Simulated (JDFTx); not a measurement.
**A series of single points on PbTe**

System: PbTe (Fm-3m, 2 atoms in the cell).
Method: Kohn-Sham DFT of a periodic cell, LDA, PseudoDojo-SR-LDA-0.4.1-standard, no spin polarisation (JDFTx 1.7.0 (patched build)).

The 7 runs differ only in the geometry, by an even scaling of the cell at fixed fractional positions. The structure derives from an entry of the Crystallography Open Database.

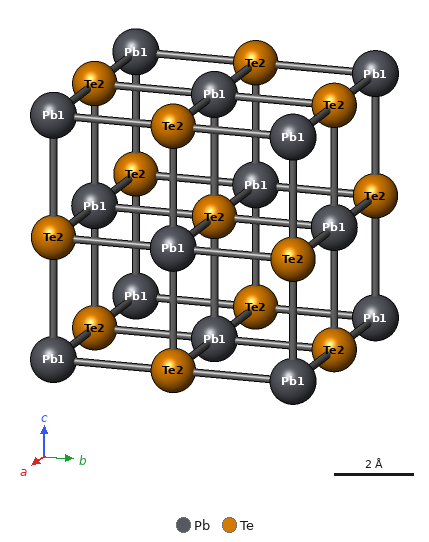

Figure 1. The structure of run 4 (ball-and-stick view of the cell 4 times as large as that of the calculation, set on its symmetry axes, seen slightly off an axis; atoms are numbered from 1 in the order of the input). An atom can appear more than once, as a periodic image.

**Input of run 4**
```
include TePb.lattice
coords-type Lattice
include TePb.ionpos

ion-species pseudo/Pb.upf
ion-species pseudo/Te.upf
elec-cutoff 40 320
elec-ex-corr lda-PW
kpoint-folding 7 7 7
elec-smearing Fermi 0.0018374661
elec-n-bands 22
electronic-SCF nIterations 100 energyDiffThreshold 1e-09
electronic-minimize nIterations 30 energyDiffThreshold 1e-7
forces-output-coords Cartesian

dump-name run.$VAR
dump End Ecomponents EigStats BandEigs Kpoints Forces Stress
```

**File TePb.lattice of run 4**
```
lattice \
    0.0000000000     6.1057051087     6.1057051087 \
    6.1057051087     0.0000000000     6.1057051087 \
    6.1057051087     6.1057051087     0.0000000000
```

**File TePb.ionpos of run 4**
```
ion Pb     0.0000000000     0.0000000000     0.0000000000 1
ion Te     0.5000000000     0.5000000000     0.5000000000 1
```

Command:
```bash
jdftx -c 1 -i TePb.in -o TePb.out
```

Lattice vectors (Å) and fractional positions of run 4:
```
   0.000000    3.231000    3.231000
   3.231000    0.000000    3.231000
   3.231000    3.231000    0.000000
Pb  0.000000  0.000000  0.000000
Te  0.500000  0.500000  0.500000
```

Run 5 differs from it as follows:
```diff
-    0.0000000000     6.1057051087     6.1057051087 \
-    6.1057051087     0.0000000000     6.1057051087 \
-    6.1057051087     6.1057051087     0.0000000000
+    0.0000000000     6.1461414203     6.1461414203 \
+    6.1461414203     0.0000000000     6.1461414203 \
+    6.1461414203     6.1461414203     0.0000000000
```

**Results, with one run withheld**

```csv
run,volume per atom (Å³),"free energy per atom, from the lowest run given (meV)",pressure (GPa),gap on the mesh (eV)
1,31.706,2.75,1.19,0.87
2,32.380,0.00,0.10,0.90
3,33.055,1.58,−0.87,0.93
4,33.730,7.02,−1.73,0.95
5,34.404,?,?,?
6,35.079,27.86,−3.19,1.00
7,35.753,42.54,−3.80,1.02
```

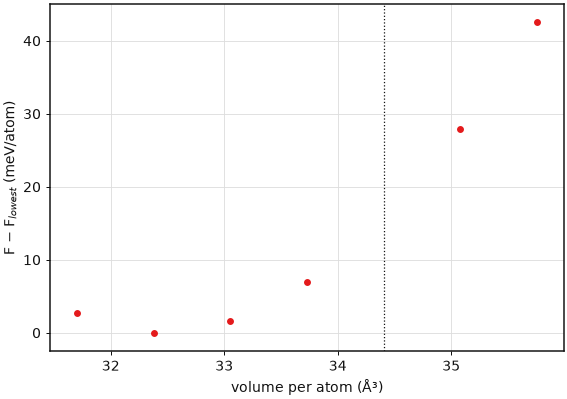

Figure 2. Free energy per atom of the runs given; the dotted line marks run 5.

What should run 5 give?

A cubic polynomial in V^(−2/3) (the Birch–Murnaghan form), fitted to the 6 runs given, misses them by under 0.01 meV per atom. With x = V^(−2/3) − 0.09610 Å⁻², it reads F = 5.3782 − 4960.4 x + 1.131e+06 x² + 3.0207e+06 x³ (meV per atom). At run 5 it gives 15.90 meV per atom, and the run itself gives 15.90. The slope of the fit gives a pressure −dF/dV of −2.49 GPa there, and the run prints −2.50 GPa. The fit has its minimum at 32.460 Å³ per atom, where V d²F/dV² gives 48.8 GPa: the bulk modulus at this level, since symmetry fixes the shape and the positions. The gap on the mesh goes, without turning, from 0.87 eV in run 1 to 1.02 eV in run 7; run 5 has 0.97 eV. These are gaps of this functional on this mesh, which can miss the band edges; they aren't the measured gap.

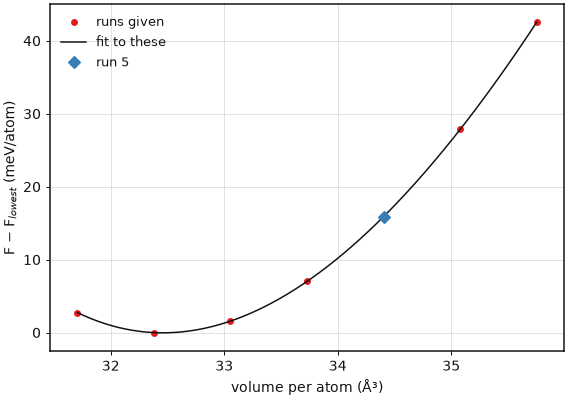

Figure 3. The fit and the withheld run.

**Some lines of the output (run 5)**
```
[...]
unit cell volume = 464.342
     Etot =     -153.9649038305044542
        F =     -153.9649039722928876
	HOMO-LUMO gap: +0.035819
	Optical gap  : +0.035819 at state 3 ( [ +0.000000 +0.000000 +0.428571 ] spin 0 )
```

Notes: Spin–orbit coupling is left out, which matters for Pb.

Cost: 7 timed runs behind this (LDA equation of state; inputs of 2 atoms) took 53 to 60 s of wall time each (median 56 s), on one thread of Intel Xeon 6975P-C (Granite Rapids). The hosts were shared with other jobs.
